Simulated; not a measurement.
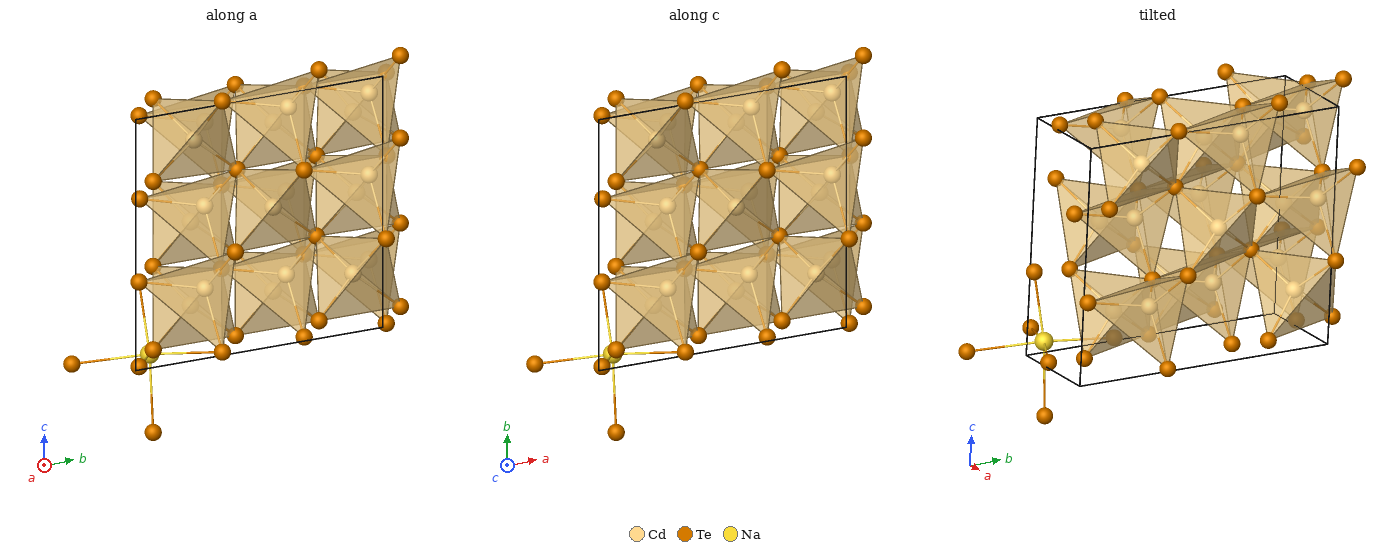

Shown here is a polyhedral view of the crystal, taken along the a axis, along the c axis and slightly off an axis. Thin lines show the simulation cell, with boundary atoms drawn in all their periodic places. Some atoms of the next cells are drawn as well.

The composition is NaCd18Te18.

Which atoms are bonded to Cd?

Answer. Each Cd has four Te in a distorted tetrahedral arrangement.

Is the bonded network molecular, chain-like, layered or three-dimensional?

Answer. The bonds build a three-dimensional framework.

Which coordination polyhedra are shown, and how do they join?

Answer. The polyhedra are CdTe4 tetrahedra; they share corners.

The cell started as a structure listed in the Materials Project, repeated into a supercell with a point defect put in. The atoms were relaxed in a fixed cell with DFT PBE, scalar-relativistic, plane waves, PAW.

Run time: the PBE relaxation behind this (37 atoms in its input) took 15 min of wall time on 4 threads of virtual AMD Turin (Zen 5), with a peak memory of 8.8 GiB. The host was shared, so the time is rough. The program was a development build.
